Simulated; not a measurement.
GaP

```
CELL_PARAMETERS angstrom
2.87696 -2.87696 0.00000
2.87696 2.87696 0.00000
0.00000 0.00000 4.89083
ATOMIC_POSITIONS crystal
Ga 0.00000 0.00000 0.00000
Ga 0.50000 0.50000 0.50000
P 0.50000 0.00000 0.25000
P 0.00000 0.50000 0.75000
```

Space group I-4m2.

All numbers below come from DFT PBE, scalar-relativistic, plane waves, PAW.

> What will maps of the valence pseudo-density and electron localisation function show?

Ga–P (2.37 Å): ρ is about 0.54 e/Å³ halfway; the ELF peaks at about 0.90 in the valence shell of P, 0.9 Å from its nucleus, and is about 0.75 at the midpoint.

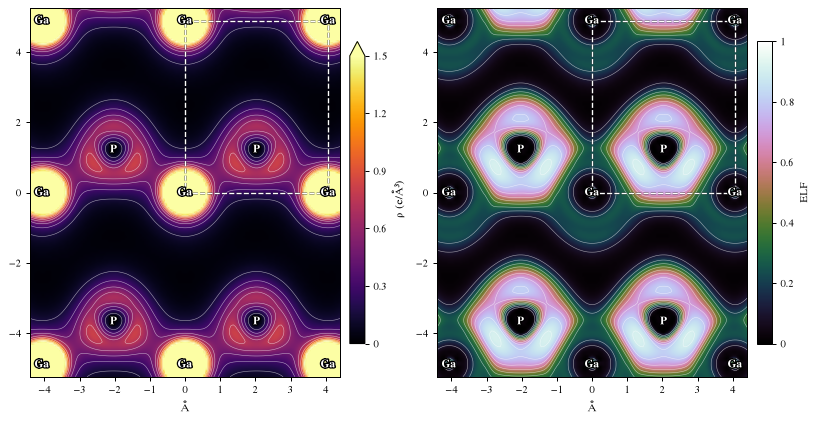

Computed valence pseudo-density and electron localisation function on the (010) plane of the conventional cell, in this order. 

Timing: a run of the PBE single point behind this (2 atoms in its input) needed 4.8 s (wall time) on one thread of Intel Xeon Platinum 8488C (Sapphire Rapids), with a peak memory of 0.43 GiB. The host was shared, so the time is rough. The program was a development build.
